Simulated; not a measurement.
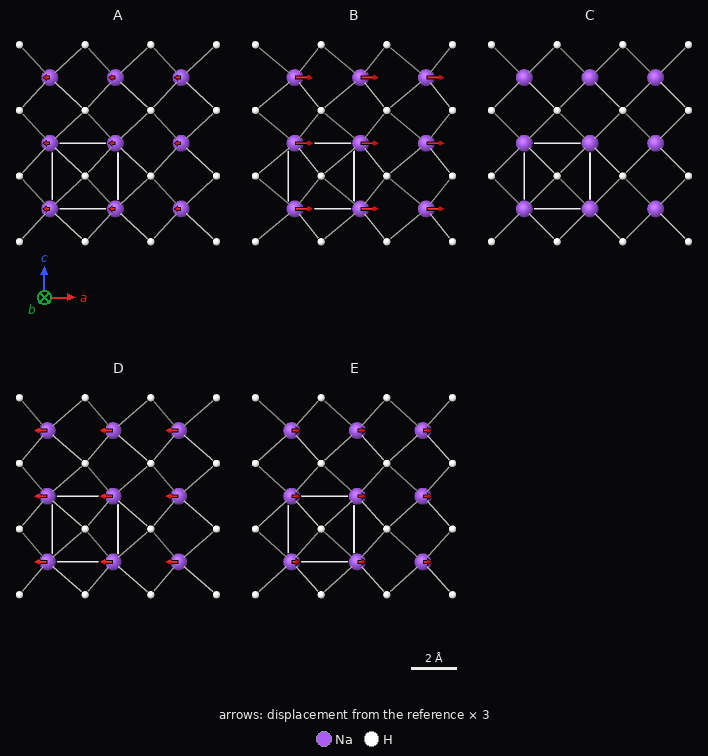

Energy scan for a crystal of NaH (Pm-3m), in which the whole Na sublattice is shifted rigidly, towards the nearest copy of atom 1 (Na) at 2.955 Å, all else fixed. A ball-and-stick model of the cell of the calculation, repeated 2 × 3 × 2 with one cell outlined, seen along the b axis. Red arrows: displacements from the reference.

All numbers below come from an electronic-structure code, DFT PBEsol, scalar-relativistic, plane waves, PAW. Settings: plane-wave cutoff 420 eV; k-point mesh 10 × 10 × 10; occupations gaussian; smearing width 0.05 eV; no spin polarisation. Energies (free energies at the smearing named) are counted from the cell as listed in its source, which wasn't relaxed.

### Order these geometries by energy, lowest first.

Lowest first: C (the displacement 0.00 Å, 0.0 meV/cell), A (the displacement 0.1125 Å, 2.7 meV/cell), E (the displacement −0.15 Å, 4.8 meV/cell), D (the displacement 0.225 Å, 10.9 meV/cell), B (the displacement −0.30 Å, 19.3 meV/cell). Over the whole scan: the lowest computed point lies at the displacement 0.00 Å (0.0 meV/cell). A fit over the points gives a curvature at zero of about 0.43 eV/Å² per cell. The well is symmetric. At the highest point the shortest interatomic distance is 2.40 Å, against 2.56 Å in the reference. The distortion takes the space group from Pm-3m to P4mm.

Run times: 9 of the runs behind this (PBEsol single point; inputs of 2 atoms) needed 1.4 to 3.7 s of wall time each (median 3.7 s), on one thread (processor not recorded). The program was a development build.
